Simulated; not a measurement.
## Run report: SiC, geometry relaxation (part 3 of 3)

SiC (slab, 8 atoms in the cell); DFT PBE, scalar-relativistic, plane waves, PAW, PAW set soft_1, no spin polarisation; cutoff 420 eV, 9×9×1 k-mesh, Gaussian smearing of 0.05 eV. The structure derives from an entry of the Crystallography Open Database. The input holds or restrains some coordinates.

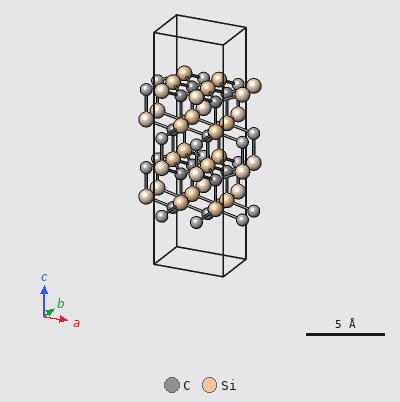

*The geometry at step 5 of the log (ball-and-stick view of the 2 × 2 repeat of the cell, with the vacuum cut short, seen slightly off an axis; neighbours outside the cell are drawn fainter).*

### The input
```yaml
crystal:
  lattice:
    - [3.092014744, 0.0, 0.0]
    - [-1.546007372, 2.6777633172, 0.0]
    - [0.0, 0.0, 22.2405341912]
  atoms:
    - { symbol: C, position: [0.3333333333, 0.6666666667, 0.3147406416] }
    - { symbol: Si, position: [0.6666666667, 0.3333333333, 0.3430584306] }
    - { symbol: C, position: [0.6666666667, 0.3333333333, 0.4288076175] }
    - { symbol: Si, position: [0.3333333333, 0.6666666667, 0.4571254065] }
    - { symbol: C, position: [0.3333333333, 0.6666666667, 0.5428745935] }
    - { symbol: Si, position: [0.6666666667, 0.3333333333, 0.5711923825] }
    - { symbol: C, position: [0.6666666667, 0.3333333333, 0.6569415694] }
    - { symbol: Si, position: [0.3333333333, 0.6666666667, 0.6852593584] }
basis:
  ecutwfc: 420
kpoints:
  mp_grid: { grid: [9, 9, 1] }
hamiltonian:
  xc: pbe
  pseudopotentials: { kind: paw, paw: { folder: soft_1 } }
scf:
  occupations: { method: gaussian, width: 0.05 }
output:
  forces: true
  eigenvalues: true
  write_density: true
  write_potential: true
  elf: true
  volumetric_format: npy
relax:
  adjacent_minimum: "off"
  f_tol: 0.03
  max_steps: 50
  constraints: [{ sites: [0, 1, 2, 3] }]
efield:
  axis: 3
  dipole_correction: true
  ramp_width: 0.04
```

Command:
```bash
dft run input.yaml --threads 4 --pin off --max-ram 12288MiB --backend cpu --events-out ev --progress --plain --runs-dir out
```

### Summary

```tsv
quantity	value
outcome	converged under the restraints of the input
electrons treated	32
free energy	−3544.4015 eV
work function, top face	4.25 eV
work function, bottom face	6.63 eV
Fermi energy	1.733 eV
gap on the k-point mesh	none (metallic)
final volume	184.14 Å³
work function (upper face)	4.25 eV
largest force (length of the vector) at the end, held atoms and coordinates included	3.021 eV/Å
hardware	4 threads of Arm Neoverse V2, 24 GiB of memory available, shared host
wall time	12 s (CPU time 44 s)
peak memory	0.45 GiB
```
